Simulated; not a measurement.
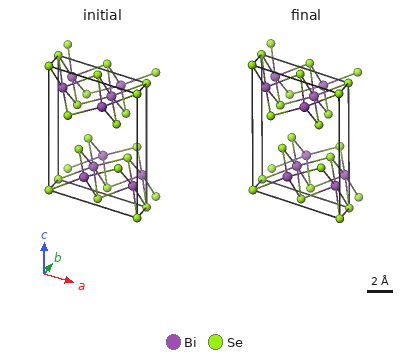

The structure of solid Bi₂Se₃ (set up in C2/m) before (left) and after (right) a relaxation, at one scale.

Style: ball-and-stick. Shown: the conventional cell (2 times the calculation's cell), repeated 1 × 2 × 1 with one cell outlined, slightly off an axis. Lengths and directions refer to the drawn axes.

Case: biaxial strain in the a-b plane of -6.0 %; c and atoms relaxed.

Computed with DFT PBE, scalar-relativistic, plane waves, PAW.

Input file:
```yaml
crystal:
  lattice:
    - [1.9689075859, 1.1367493248, 9.8743506922]
    - [-1.9689075859, 1.1367493248, 9.8743506922]
    - [0.0, -2.6172239224, 9.9139208355]
  atoms:
    - { symbol: Bi, position: [0.3980479346, 0.3980479346, 0.3978499423] }
    - { symbol: Bi, position: [0.6019520654, 0.6019520654, 0.6021500577] }
    - { symbol: Se, position: [0.0, 0.0, 0.0] }
    - { symbol: Se, position: [0.2143795059, 0.2143795059, 0.2200383961] }
    - { symbol: Se, position: [0.7856204941, 0.7856204941, 0.7799616039] }
basis:
  ecutwfc: 420
kpoints:
  mp_grid: { grid: [6, 6, 6] }
hamiltonian:
  xc: pbe
scf:
  occupations: { method: gaussian, width: 0.02 }
output:
  forces: true
  stress: true
  eigenvalues: true
  write_density: true
  write_potential: true
  elf: true
  volumetric_format: npy
relax:
  adjacent_minimum: "off"
  f_tol: 0.008
  max_steps: 40
  cell: { stress_tol: 0.015, fix: [a, b, gamma] }
```

Command:
```bash
dft run input.yaml --threads 1 --pin off --max-ram 2560MiB --backend cpu --events-out ev --progress --plain --runs-dir out
```

Q: What changed between the two?

A: The largest moves relative to the cell, 0.076 Å, are those of Se4 and Se5. Se5 goes along [1 0 3]. Largest moves by element: Se 0.076 Å, Bi 0.038 Å. The drawn cell changes as follows: a 7.508 → 7.428 Å (−1.1 %), b unchanged at 3.938 Å, c 10.254 → 10.333 Å (+0.8 %), β 105.4° → 106.5°; the volume changes by −0.8 %. Some distances before and after: Bi1–Se3 3.037 → 3.081 Å, Bi1–Se3 (another image) 3.120 → 3.085 Å, Bi1–Se5 2.813 → 2.846 Å, Bi1–Se5 (another image) 2.929 → 2.899 Å. The space group stays C2/m (No. 12). The energy falls by 8.4 meV per atom in 5 accepted moves (6 points after the start). Largest force component: 0.27 eV/Å at the start, 0.0029 eV/Å at the end. Pressure: 2.60 GPa at the start and 1.82 GPa at the end. At 1 point the geometry stayed and the basis and grid were re-selected for the new cell (energy shift of less than 0.05 meV per atom at most each time).

Limits of the set-up: without a dispersion correction the spacing of layers or molecules that only dispersion holds together is unreliable.

The PBE cell relaxation behind this (5 atoms in its input) took 1.8 min of wall time on one thread of Intel Xeon 6975P-C (Granite Rapids), with a peak memory of 0.7 GiB. The host was shared, so the time is rough. The program was a development build.
